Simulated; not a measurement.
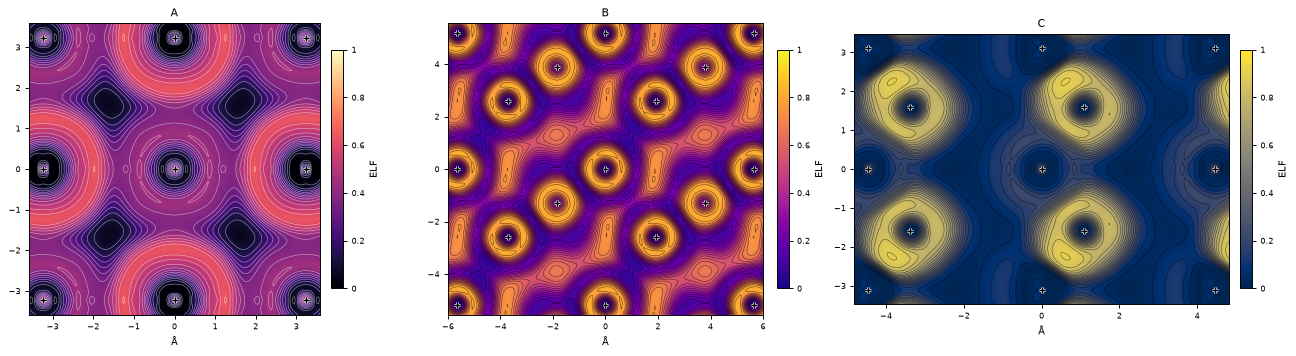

The ELF of 3 systems, each on a plane through atoms (crosses mark nuclei in the plane).

Computed with DFT r2SCAN, scalar-relativistic, plane waves, PAW.

System 1: AlGa3N4, the (101̄) plane of the conventional cell. Space group P-42m; a structure from a database of computed crystals, not necessarily the ambient phase; changed on purpose from its base cell (strain +0.000 along x and y, -0.025 along z, atoms carried along); computed pressure about 5 GPa in this cell.

System 2: BiTe, the (001) plane of the conventional cell. Space group Fm-3m.

```yaml
crystal:
  lattice:
    - [6.46655, 0.00000, 0.00000]
    - [0.00000, 6.46655, 0.00000]
    - [0.00000, 0.00000, 6.46655]
  atoms:
    - { symbol: Bi, position: [0.50000, 0.00000, 0.50000] }
    - { symbol: Bi, position: [0.50000, 0.50000, 0.00000] }
    - { symbol: Bi, position: [0.00000, 0.50000, 0.50000] }
    - { symbol: Bi, position: [0.00000, 0.00000, 0.00000] }
    - { symbol: Te, position: [0.00000, 0.00000, 0.50000] }
    - { symbol: Te, position: [0.00000, 0.50000, 0.00000] }
    - { symbol: Te, position: [0.50000, 0.50000, 0.50000] }
    - { symbol: Te, position: [0.50000, 0.00000, 0.00000] }
```

System 3: Zr3O, the (001) plane of the calculation cell. Space group P6₃22.

> Match each panel to its system.

Panel A is system 2, BiTe: the plane holds Bi and Te. Bi–Te (3.23 Å): the ELF peaks at about 0.65 in the valence shell of Te, 1.3 Å from its nucleus, and drops to about 0.40 between the two atoms. Panel B is system 3, Zr3O: the plane holds Zr and O. Zr–O (2.27 Å): the ELF peaks at about 0.80 in the valence shell of O, 0.6 Å from its nucleus, and drops to about 0.10 between the two atoms: no shared electron pair shows on this line. Panel C is system 1, AlGa3N4: the plane holds Al, Ga and N. Al–N (1.88 Å): the ELF peaks at about 0.90 between the atoms (a polar covalent bond).

Time and hardware: 3 timed runs behind this (r2SCAN single point; inputs of 4 to 16 atoms) took 16 s to 4.2 min of wall time each, on 2 threads of Arm Neoverse V2. Launch command: `dft run input.yaml --threads 2 --pin off --max-ram 5120MiB --backend cpu --events-out ev --progress --plain --runs-dir out`. The hosts were shared, so the times are rough. The program was a development build.
